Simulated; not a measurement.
ZnCdS2 (space group P3m1, No. 156). Coordinates: the input geometry of an electronic-structure calculation (not necessarily at equilibrium).

```
Zn Cd S
1.0
     4.01080    0.00000    0.00000
    -2.00540    3.47346    0.00000
     0.00000    0.00000    6.63060
Zn Cd S
1 1 2
Direct
  0.00000 0.00000 0.99976
  0.66667 0.33333 0.50562
  0.66667 0.33333 0.89201
  0.00000 0.00000 0.35460
```

Bonds are taken as Cd–S below 2.9 Å and S–Zn below 2.7 Å; no other contact counts. The graph is simplified in the usual way: terminal and isolated atoms are pruned, two-connected atoms become edges.

What net does this leave?

The result is a uninodal 4-connected, three-periodic net: Zn, Cd and S are 4-connected nodes. It is the lon net, known from lonsdaleite, wurtzite and tridymite. It is a single net, without interpenetration.

| node | links | point symbol | coordination sequence |
| --- | --- | --- | --- |
| Zn, Cd and S | 4 | 6^6 | 4 12 25 44 |

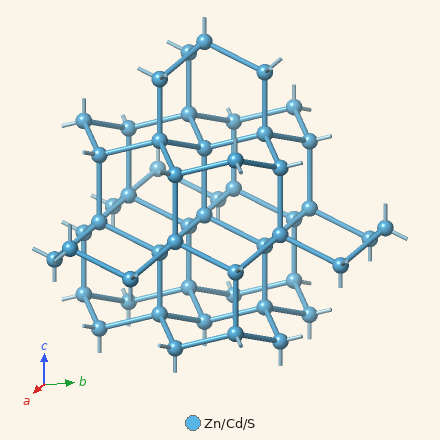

Nodes are coloured by topological kind. Edges to nodes outside the piece are drawn as stubs.

Cost: the PBEsol single point behind this (16 atoms in its input) needed 6.2 s on 4 threads (processor not recorded). Launch command: `dft run input.yaml --threads 4 --pin off --max-ram 5120MiB --backend cpu --events-out ev --progress --plain --runs-dir out`. The program was a development build.
